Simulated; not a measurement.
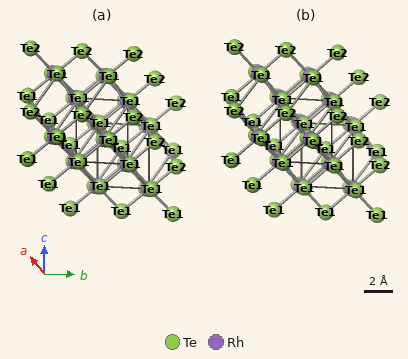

The structure of crystalline Te₂Rh (set up in P-3m1) before (left) and after (right) a relaxation, at one scale.

Style: ball-and-stick. Shown: the cell of the calculation, repeated 2 × 1 × 1 with one cell outlined, from a free direction.

The run lets the atoms move in a fixed cell, from this start: strain = -0.04. The cell is held at a strain of −4.0 % (one member of a series).

The calculation used Kohn-Sham DFT of a periodic cell, PBE, built-in PAW.

The input:
```yaml
crystal:
  lattice:
    - [3.7632, 0.0, 0.0]
    - [-1.8816, 3.2590267995, 0.0]
    - [0.0, 0.0, 5.41]
  atoms:
    - { symbol: Te, position: [0.6666666667, 0.3333333333, 0.75] }
    - { symbol: Te, position: [0.3333333333, 0.6666666667, 0.25] }
    - { symbol: Rh, position: [0.0, 0.0, 0.0] }
hamiltonian:
  xc: pbe
  pseudopotentials: { kind: paw }
kpoints:
  mp_grid: { grid: [8, 8, 5] }
scf:
  occupations: { method: fermi_dirac, width: 0.05 }
output:
  forces: true
  stress: true
  eigenvalues: true
relax:
  f_tol: 0.01
  max_steps: 40
```

Run as
```bash
dft run input.yaml --threads 2 --pin off --max-ram 5632MiB --backend cpu --events-out ev --progress --plain --runs-dir out
```

Question: Describe what moved and what it gained.

Answer: The energy falls by 49.9 meV per atom in 3 accepted moves (4 points after the start). The largest force component goes from 1.4 to 0.0051 eV/Å. 1 step only repeated the SCF at the same geometry. The largest moves, 0.11 Å, are those of Te atoms. Rh stays in place. The cell doesn't change. Among the contacts that change: Te–Te 3.470 → 3.306 Å, Rh–Te 2.559 → 2.617 Å. Among the angles between lasting bonds that change: Te–Rh–Te 94.7° → 91.9°, Te–Rh–Te 85.3° → 88.1°, Rh–Te–Rh 94.7° → 91.9°. The space group stays P-3m1 (No. 164). The run took 8.9 s on 2 threads of Arm Neoverse V2 (shared host), peak memory 0.39 GiB.

Limits of the set-up: layers or molecules are held without a dispersion correction, so their spacing is unreliable.
